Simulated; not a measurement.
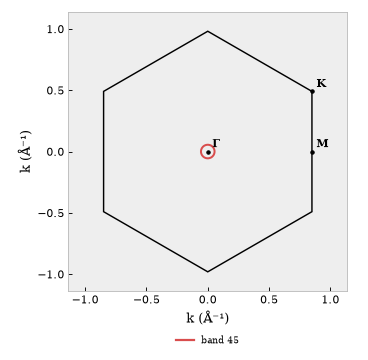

Constant-energy contours of one free-standing Bi₂Te₂PbS₂ layer cut from the bulk crystal (space group of the slab cell P-3m1), 0.10 eV above the conduction-band minimum (one colour a band).

Level of theory: DFT PBE, scalar-relativistic, plane waves, PAW; levels and slopes on a dense k mesh at the converged density. No spin polarisation. The levels come from a k mesh of 54×54×1 points. Unrelaxed database geometry.

Masses come from a second pass at points close to the extrema; at the energies drawn a band may no longer be parabolic.

> Where are the valleys, how many are there, and what are their masses?

Band 45 forms the conduction edge. Within this energy: one minimum at Γ, mass 0.11 mₑ in all directions. Further from the edge, not drawn: six equivalent minima on the Γ–M line, 0.64 eV above the edge, principal masses 0.16 and 0.78 mₑ.

> And the gap?

The gap is indirect, 0.88 eV at this level of theory, which underestimates gaps and can reorder valleys that lie close.

Spin-orbit coupling, left out here, can change the gap, its kind, the place of the band edges and the masses, since the compound holds Bi, Te and Pb.

Cost: 120 s on 2 threads of Intel(R) Xeon(R) 6975P-C (Granite Rapids) (shared host), peak memory 2.3 GiB.
